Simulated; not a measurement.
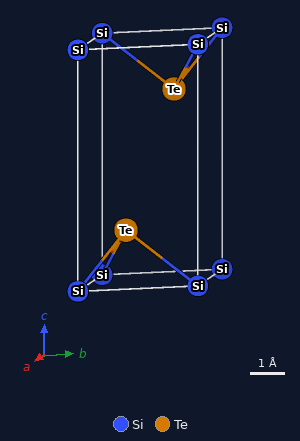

Phonons of a crystal of SiTe2, space group P-3m1 (No. 164), at the zone centre. The picture is a ball-and-stick view of the cell of the calculation, seen slightly off an axis.

Level of theory: DFT PBE, scalar-relativistic, plane waves, PAW. Settings: plane-wave cutoff 420 eV; k-point mesh 12 × 12 × 8; occupations fermi dirac; smearing width 0.15 eV; no spin polarisation.

The frequencies depend somewhat on the k-mesh and the smearing.

Question: List the optical modes.

Answer: The calculation's cell holds 3 atoms, so there are 6 optical modes, in 4 levels. The optical modes span E_g + A₁g + E_u + A₂u. No level is unstable.

```
level  symmetry  frequency (cm⁻¹)         activity
    1       E_g                79     Raman-active
    2       A₁g               138     Raman-active
    3       E_u               196  infrared-active
    4       A₂u               290  infrared-active
```

In this calculation the crystal has no gap, so free carriers would screen its infrared response.

The modes drawn as arrows (one member of each degenerate set):

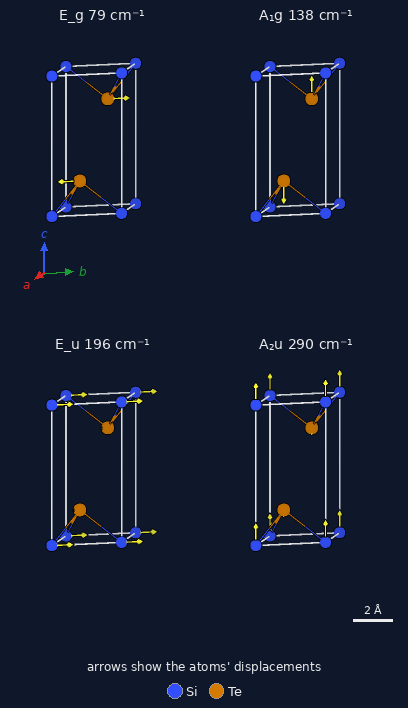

Limits of the set-up: without a dispersion correction the spacing of layers or molecules that only dispersion holds together is unreliable.

Time and hardware: a run of the PBE phonon calculation behind this took 10 min on one thread of Intel Xeon Platinum 8259CL (Skylake/Cascade Lake), with a peak memory of 1.7 GiB. Launch command: `dft run input.yaml --threads 1 --pin off --max-ram 2560MiB --backend cpu --events-out ev --progress --plain --runs-dir out`. The host was shared, so the time is rough. The program was a development build.
